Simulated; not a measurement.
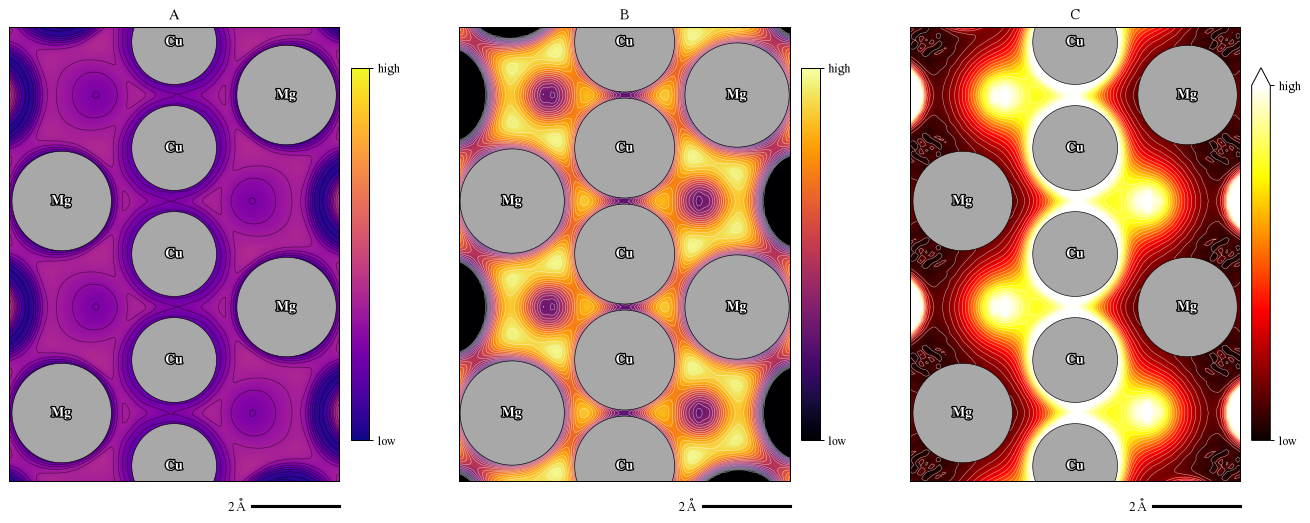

MgCu$_{2}$: 3 fields on the (110) plane of the conventional cell, with unlabelled colour scales. Grey discs cover the atomic cores.

Space group Fd-3m; computed pressure about 3 GPa in this cell.

The calculation used Kohn-Sham DFT of a periodic cell, PBEsol, built-in PAW.

```yaml
crystal:
  lattice:
    - [6.87767, 0.00000, 0.00000]
    - [0.00000, 6.87767, 0.00000]
    - [0.00000, 0.00000, 6.87767]
  atoms:
    - { symbol: Cu, position: [0.87500, 0.12500, 0.37500] }
    - { symbol: Cu, position: [0.37500, 0.62500, 0.37500] }
    - { symbol: Cu, position: [0.37500, 0.12500, 0.87500] }
    - { symbol: Cu, position: [0.87500, 0.62500, 0.87500] }
    - { symbol: Cu, position: [0.87500, 0.37500, 0.12500] }
    - { symbol: Cu, position: [0.37500, 0.87500, 0.12500] }
    - { symbol: Cu, position: [0.37500, 0.37500, 0.62500] }
    - { symbol: Cu, position: [0.87500, 0.87500, 0.62500] }
    - { symbol: Cu, position: [0.62500, 0.37500, 0.37500] }
    - { symbol: Cu, position: [0.12500, 0.87500, 0.37500] }
    - { symbol: Cu, position: [0.12500, 0.37500, 0.87500] }
    - { symbol: Cu, position: [0.62500, 0.87500, 0.87500] }
    - { symbol: Cu, position: [0.62500, 0.12500, 0.12500] }
    - { symbol: Cu, position: [0.12500, 0.62500, 0.12500] }
    - { symbol: Cu, position: [0.12500, 0.12500, 0.62500] }
    - { symbol: Cu, position: [0.62500, 0.62500, 0.62500] }
    - { symbol: Mg, position: [0.25000, 0.25000, 0.25000] }
    - { symbol: Mg, position: [0.75000, 0.75000, 0.25000] }
    - { symbol: Mg, position: [0.75000, 0.25000, 0.75000] }
    - { symbol: Mg, position: [0.25000, 0.75000, 0.75000] }
    - { symbol: Mg, position: [0.00000, 0.00000, 0.00000] }
    - { symbol: Mg, position: [0.50000, 0.50000, 0.00000] }
    - { symbol: Mg, position: [0.50000, 0.00000, 0.50000] }
    - { symbol: Mg, position: [0.00000, 0.50000, 0.50000] }
```

Which field does each panel show? The fields are: electron localisation function, electrostatic potential energy of an electron and valence pseudo-density.

Panel A: electron localisation function. Panel B: electrostatic potential energy of an electron (low next to the atoms, rising into the space between them). Panel C: valence pseudo-density. From the grid: Cu–Cu (2.43 Å): ρ at the midpoint is about 0.35 e/Å³; the ELF is about 0.25 at the midpoint (no localised pair shows between them). Mg–Cu (2.85 Å): the density is about 0.16 e/Å³ at the midpoint, with its minimum of 0.13 e/Å³ about 1.1 Å from Mg; the ELF is about 0.35 at the midpoint.

Time and hardware: the PBEsol single point behind this (6 atoms in its input) needed 3.3 s on 2 threads of Intel Xeon Platinum 8375C (Ice Lake), with a peak memory of 0.47 GiB. Command: `dft run input.yaml --threads 2 --pin off --max-ram 5632MiB --backend cpu --events-out ev --progress --plain --runs-dir out`. The host was shared with other jobs. The program was a development build.
